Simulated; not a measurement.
The input:

```
crystal:
  lattice:
    - [4.1864090762, 0.0, 0.0]
    - [0.0, 4.1864090762, 0.0]
    - [0.0, 0.0, 4.1864090762]
  atoms:
    - { symbol: Zr, position: [0.0, 0.0, 0.0] }
    - { symbol: Pb, position: [0.5, 0.5, 0.5] }
    - { symbol: O, position: [0.5, 0.0, 0.0] }
    - { symbol: O, position: [0.0, 0.0, 0.5] }
    - { symbol: O, position: [0.0, 0.5, 0.0] }
basis:
  ecutwfc: 420
kpoints:
  mp_grid: { grid: [6, 6, 6] }
hamiltonian:
  xc: pbe
scf:
  occupations: { method: gaussian, width: 0.02 }
output:
  eigenvalues: true
  states_by_energy: {}
checkpoint:
  read: start.run
  write: ck
  compress: false
  write_wavefunctions: false
  write_every: 100000
```

Run as:
```bash
dft run input.yaml --threads 1 --pin off --max-ram 3072MiB --backend cpu --events-out ev --progress --plain --runs-dir out
```

What does rigid-band transport give for the Seebeck coefficient?

At 300 K and 10¹⁹ cm⁻³ the Seebeck coefficient is 556 μV/K for holes and −238 μV/K for electrons; the larger size for holes shows the larger density-of-states mass of the valence band. At 300 K it goes from 754 to 164 μV/K for holes and from −430 to −22 μV/K for electrons between 10¹⁸ cm⁻³ and 10²¹ cm⁻³, so its size falls as carriers are added. At 10¹⁹ cm⁻³ the hole value goes from 556 to 662 μV/K on heating to 900 K. The largest power factor over τ is for p type at 10²¹ cm⁻³ and 900 K, about 9.9 × 10¹¹ W m⁻¹ K⁻² s⁻¹.

The bands are interpolated from a finite k mesh, so the values are approximate.

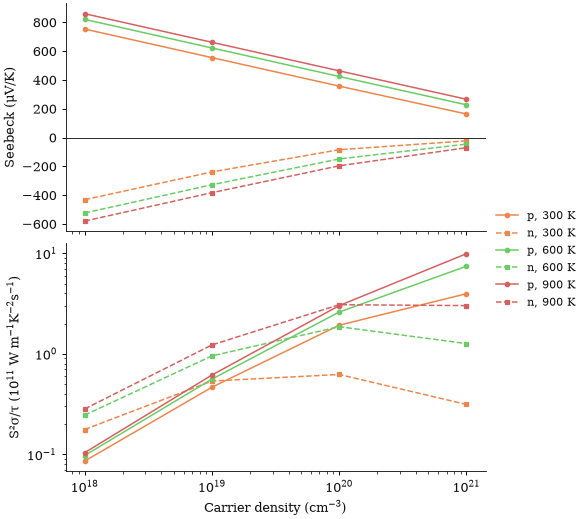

Seebeck coefficient and power factor over the relaxation time against doping (rigid bands, constant relaxation time).

Cost: the PBE single point behind this (5 atoms in its input) took 58 s of wall time on one thread of AMD EPYC 9R45 (Zen 5), with a peak memory of 0.82 GiB. The host was shared, and the program was a development build.
